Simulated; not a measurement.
Consider Al$_{2}$GaN$_{3}$.

The calculation's input:

```
crystal:
  lattice:
    - [1.9143666454, 0.0, -7.2299072435]
    - [5.7894607505, 4.7373964479, -0.001389473]
    - [5.7894607505, -4.7373964479, -0.001389473]
  atoms:
    - { symbol: Al, position: [0.6106663486, 0.9442146195, 0.9442146195] }
    - { symbol: Al, position: [0.6106663486, 0.6108812861, 0.2775479528] }
    - { symbol: Al, position: [0.6106663486, 0.2775479528, 0.6108812861] }
    - { symbol: Al, position: [0.2233272288, 0.8889051652, 0.8889051652] }
    - { symbol: Al, position: [0.2233272288, 0.5555718319, 0.2222384985] }
    - { symbol: Al, position: [0.2233272288, 0.2222384985, 0.5555718319] }
    - { symbol: Al, position: [0.5555723518, 0.2231076519, 0.2231076519] }
    - { symbol: Al, position: [0.5555723518, 0.8897743186, 0.5564409852] }
    - { symbol: Al, position: [0.5555723518, 0.5564409852, 0.8897743186] }
    - { symbol: Al, position: [0.8866289053, 0.5538924458, 0.5538924458] }
    - { symbol: Al, position: [0.8866289053, 0.2205591124, 0.8872257791] }
    - { symbol: Al, position: [0.8866289053, 0.8872257791, 0.2205591124] }
    - { symbol: Ga, position: [0.9422579499, 0.277157432, 0.277157432] }
    - { symbol: Ga, position: [0.9422579499, 0.9438240987, 0.6104907653] }
    - { symbol: Ga, position: [0.9422579499, 0.6104907653, 0.9438240987] }
    - { symbol: Ga, position: [0.2784367175, 0.6095513958, 0.6095513958] }
    - { symbol: Ga, position: [0.2784367175, 0.2762180625, 0.9428847292] }
    - { symbol: Ga, position: [0.2784367175, 0.9428847292, 0.2762180625] }
    - { symbol: "N", position: [0.8147534322, 0.1473034985, 0.1473034985] }
    - { symbol: "N", position: [0.8147534322, 0.8139701651, 0.4806368318] }
    - { symbol: "N", position: [0.8147534322, 0.4806368318, 0.8139701651] }
    - { symbol: "N", position: [0.1471523341, 0.4813652367, 0.4813652367] }
    - { symbol: "N", position: [0.1471523341, 0.1480319033, 0.81469857] }
    - { symbol: "N", position: [0.1471523341, 0.81469857, 0.1480319033] }
    - { symbol: "N", position: [0.4850254221, 0.8184266004, 0.8184266004] }
    - { symbol: "N", position: [0.4850254221, 0.4850932671, 0.1517599337] }
    - { symbol: "N", position: [0.4850254221, 0.1517599337, 0.4850932671] }
    - { symbol: "N", position: [0.0987609828, 0.7647622466, 0.7647622466] }
    - { symbol: "N", position: [0.0987609828, 0.4314289133, 0.0980955799] }
    - { symbol: "N", position: [0.0987609828, 0.0980955799, 0.4314289133] }
    - { symbol: "N", position: [0.4362948776, 0.0952499886, 0.0952499886] }
    - { symbol: "N", position: [0.4362948776, 0.7619166553, 0.428583322] }
    - { symbol: "N", position: [0.4362948776, 0.428583322, 0.7619166553] }
    - { symbol: "N", position: [0.7563224593, 0.431428719, 0.431428719] }
    - { symbol: "N", position: [0.7563224593, 0.0980953857, 0.7647620524] }
    - { symbol: "N", position: [0.7563224593, 0.7647620524, 0.0980953857] }
basis:
  ecutwfc: 420
  xc_grid: 2
kpoints:
  mp_grid: { grid: [2, 2, 2], shift: [0.5, 0.5, 0.5] }
hamiltonian:
  xc: pbe
scf:
  occupations: { method: gaussian, width: 0.01 }
output:
  forces: true
  stress: true
  eigenvalues: true
  write_density: true
  write_potential: true
  elf: true
  volumetric_format: npy
```

Command:

```sh
dft run input.yaml --threads 4 --pin off --max-ram 10240MiB --backend cpu --events-out ev --progress --plain --runs-dir out
```

Space group Cm; a structure from a database of computed crystals, not necessarily the ambient phase.

The calculation used DFT PBE, scalar-relativistic, plane waves, PAW.

### What will maps of the valence pseudo-density and electron localisation function show?

Al–N (1.89 Å): ρ at the midpoint is about 0.69 e/Å³; the ELF peaks at about 0.90 between the atoms, as expected for a polar covalent bond.
Ga–N (1.98 Å): the density is about 0.7 e/Å³ at the midpoint; the ELF peaks at about 0.80 in the valence shell of N, 0.7 Å from its nucleus, and is about 0.45 at the midpoint.

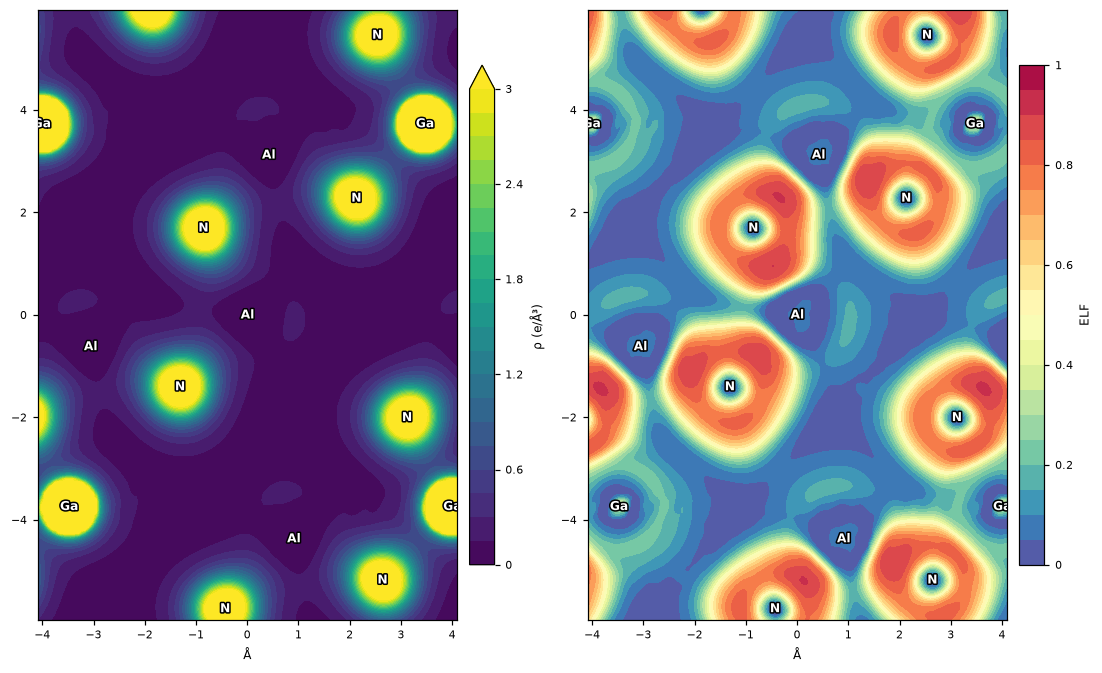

Computed valence pseudo-density and electron localisation function on the (011̄) plane of the calculation cell, in this order. 

In a PAW calculation such maps are meaningful between the atoms, not at the nuclei.

Timing: the PBE single point behind this (36 atoms in its input) took 11 s of wall time on 4 threads of Arm Neoverse V1, with a peak memory of 0.98 GiB. The host was shared, and the program was a development build.
